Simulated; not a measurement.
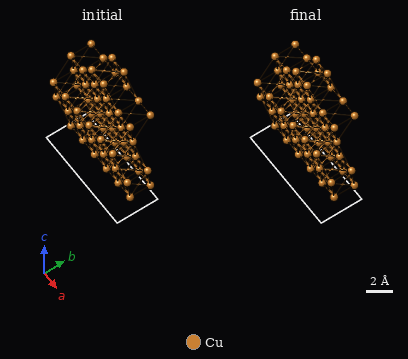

The structure of a slab of composition Cu (cut from the Fm-3m phase) before (left) and after (right) a constrained relaxation, at one scale.

The picture is a ball-and-stick view of the 1 × 2 repeat of the cell, outlined in the plane, without the vacuum (origin shifted), seen from a free direction.

Case: stripe over 2 of 6 cells, two steps. 12 atoms are held fixed.

Method: DFT PBE, scalar-relativistic, plane waves, PAW.

The input:
```yaml
crystal:
  lattice:
    - [15.3997178123, 0.0, 0.0]
    - [-1.2833098177, 2.2227578061, 0.0]
    - [0.0, 0.0, 20.3825446274]
  atoms:
    - { symbol: Cu, position: [0.0, 0.0, 0.0735923815] }
    - { symbol: Cu, position: [0.0555555556, 0.6666666667, 0.1764076185] }
    - { symbol: Cu, position: [0.1111111111, 0.3333333333, 0.2792228555] }
    - { symbol: Cu, position: [0.1666666667, 1.0, 0.0735923815] }
    - { symbol: Cu, position: [0.2222222222, 0.6666666667, 0.1764076185] }
    - { symbol: Cu, position: [0.2777777778, 0.3333333333, 0.2792228555] }
    - { symbol: Cu, position: [0.3333333333, 1.0, 0.0735923815] }
    - { symbol: Cu, position: [0.3888888889, 0.6666666667, 0.1764076185] }
    - { symbol: Cu, position: [0.4444444444, 0.3333333333, 0.2792228555] }
    - { symbol: Cu, position: [0.5, 1.0, 0.0735923815] }
    - { symbol: Cu, position: [0.5555555556, 0.6666666667, 0.1764076185] }
    - { symbol: Cu, position: [0.6111111111, 0.3333333333, 0.2792228555] }
    - { symbol: Cu, position: [0.6666666667, 1.0, 0.0735923815] }
    - { symbol: Cu, position: [0.7222222222, 0.6666666667, 0.1764076185] }
    - { symbol: Cu, position: [0.7777777778, 0.3333333333, 0.2792228555] }
    - { symbol: Cu, position: [0.8333333333, 1.0, 0.0735923815] }
    - { symbol: Cu, position: [0.8888888889, 0.6666666667, 0.1764076185] }
    - { symbol: Cu, position: [0.9444444444, 0.3333333333, 0.2792228555] }
    - { symbol: Cu, position: [0.0, 0.0, 0.3820380925] }
    - { symbol: Cu, position: [0.1666666667, 0.0, 0.3820380925] }
    - { symbol: Cu, position: [0.3333333333, 0.0, 0.3820380925] }
    - { symbol: Cu, position: [0.5, 0.0, 0.3820380925] }
    - { symbol: Cu, position: [0.6666666667, 0.0, 0.3820380925] }
    - { symbol: Cu, position: [0.8333333333, 0.0, 0.3820380925] }
    - { symbol: Cu, position: [0.0555555556, 0.6666666667, 0.4848533296] }
    - { symbol: Cu, position: [0.2222222222, 0.6666666667, 0.4848533296] }
basis:
  ecutwfc: 420
kpoints:
  mp_grid: { grid: [3, 18, 1] }
hamiltonian:
  xc: pbe
scf:
  occupations: { method: gaussian, width: 0.1 }
output:
  forces: true
  eigenvalues: true
  populations: true
relax:
  adjacent_minimum: "off"
  f_tol: 0.02
  max_steps: 45
  constraints: [{ sites: [0, 1, 3, 4, 6, 7, 9, 10, 12, 13, 15, 16] }]
efield:
  axis: 3
  dipole_correction: true
  ramp_width: 0.04
```

Command:
```bash
dft run input.yaml --threads 4 --pin off --max-ram 11264MiB --backend cpu --events-out ev --progress --plain --runs-dir out
```

Describe what moved and what it gained.

Answer. The largest move is that of Cu25, 0.17 Å at 8° to the normal (−c side). The lattice vectors keep their values. Some distances before and after: Cu19–Cu20 2.567 → 2.645 Å, Cu19–Cu25 2.567 → 2.491 Å, Cu20–Cu25 2.567 → 2.499 Å, Cu19–Cu24 2.567 → 2.532 Å. Over 2 accepted moves (3 points after the start) the energy falls by 87.7 meV per cell of the calculation. Largest force component left free by the constraints: 0.39 eV/Å at the start, 0.017 eV/Å at the end. The line search rejected the trial step at point 2 of the run, counted from 0.

Cost: the PBE relaxation behind this (26 atoms in its input) took 32 min of wall time on 4 threads of AMD EPYC (Zen 3), with a peak memory of 5.5 GiB. The host was shared, so the time is rough. The program was a development build.
